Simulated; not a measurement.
Structure data:

```
CELL_PARAMETERS angstrom
3.75414 0.00000 0.00000
-1.87707 3.25118 0.00000
0.00000 0.00000 5.82275
ATOMIC_POSITIONS crystal
Y 0.33333 0.66667 0.25000
Y 0.66667 0.33333 0.75000
```

Q: Before looking at a picture, describe the arrangement of atoms.

A: The element is yttrium. It belongs to space group P6_3/mmc (No. 194) and has a primitive hexagonal lattice. This arrangement goes by the name hexagonal close-packed (Mg type). The cell holds two atoms. Each Y has twelve Y in an anticuboctahedral arrangement at 3.63 to 3.75 Å. The bonds build a three-dimensional framework.

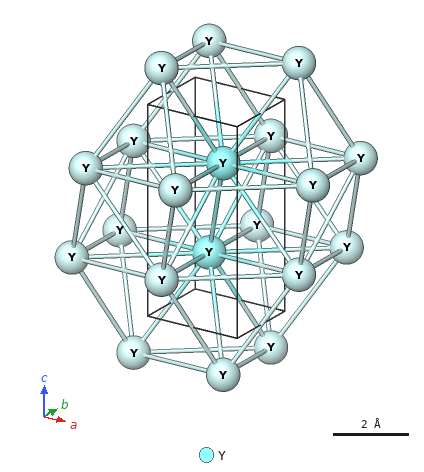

Structure drawing (ball-and-stick), viewed slightly off an axis. The frame is the conventional unit cell; atoms at its boundary are shown with their periodic copies. Bonded atoms from the next cells complete the picture, in fainter colours.

The initial geometry was a structure as deposited in the Crystallography Open Database. The cell was then strained or its atoms displaced on purpose. The program was used for an electronic-structure calculation on it.

The PBE single point behind this (2 atoms in its input) took 12 s of wall time on one thread (processor not recorded). Command: `dft run input.yaml --threads 1 --pin off --max-ram 1331MiB --backend cpu --events-out ev --progress --plain --runs-dir out`. The program was a development build.
